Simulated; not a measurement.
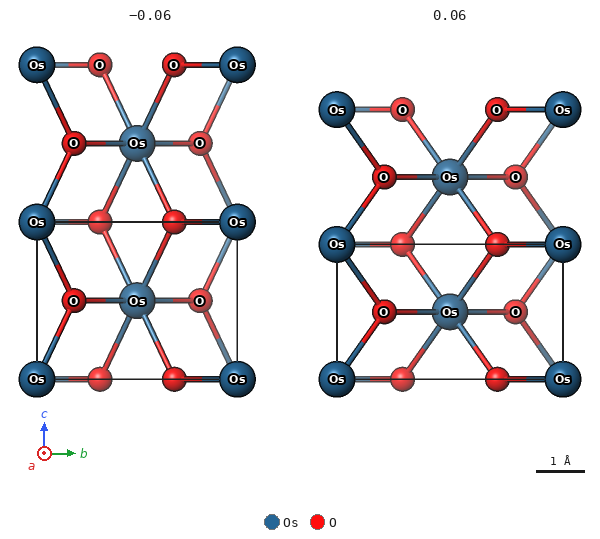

Crystalline OsO₂ (set up in P4_2/mnm), under biaxial strain in the a–b plane (c and atoms relaxed), with energies (extrapolated to zero smearing) counted from the relaxed crystal, which is the row at zero. The picture shows the first and the last member. The picture is a ball-and-stick view of the cell of the calculation, repeated 1 × 1 × 2 with one cell outlined, seen along the a axis.

Computed with an electronic-structure code: DFT PBE, scalar-relativistic, plane waves, PAW. Set-up: plane-wave cutoff 420 eV; k-point mesh 8 × 8 × 12; occupations gaussian; smearing width 0.1 eV; no spin polarisation; force threshold 0.008 eV/Å.

```
strain  energy (meV/atom)  a (Å)  c (Å)
 −0.06             130.93  4.238  3.324
 −0.04              54.16  4.328  3.286
 −0.02              12.57  4.419  3.247
   0.0               0.00  4.509  3.206
  0.02              11.36  4.599  3.161
  0.04                  ?      ?      ?
  0.06              38.56  4.779  2.851
```

> One row is withheld. What does the calculation give there?

A parabola through three neighbouring rows (0.0, 0.02, 0.06) gives, with Lagrange weights, (−0.3333)(0.00) + (1.0000)(11.36) + (0.3333)(38.56) = 24.21 meV/atom. The calculation gives 40.74 meV/atom (a = 4.689 Å, c = 3.084 Å). The estimate is 16.53 meV/atom too low. The miss is large: three rows don't fix the curve here, or the series isn't smooth. From the first member to the last: Os–Os 3.324 → 2.851 Å, O–Os 1.885 → 1.960 Å, O–Os 2.000 → 2.012 Å.

The whole series:

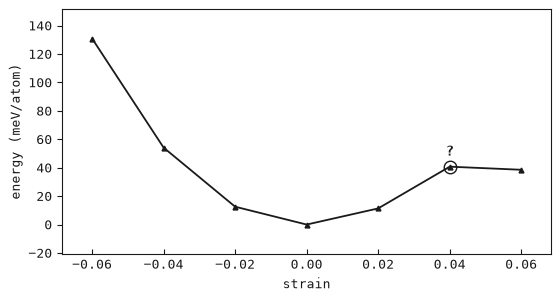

Wall times with 6 atoms in the input, where recorded: PBE single point, 8.1 s; PBE cell relaxation (6 runs), 41 s to 2 min each. They ran on one thread of Arm Neoverse V2. Launch command: `dft run input.yaml --threads 1 --pin off --max-ram 2560MiB --backend cpu --events-out ev --progress --plain --runs-dir out`. This isn't a like-for-like benchmark. The hosts were shared, so the times are rough. The program was a development build.
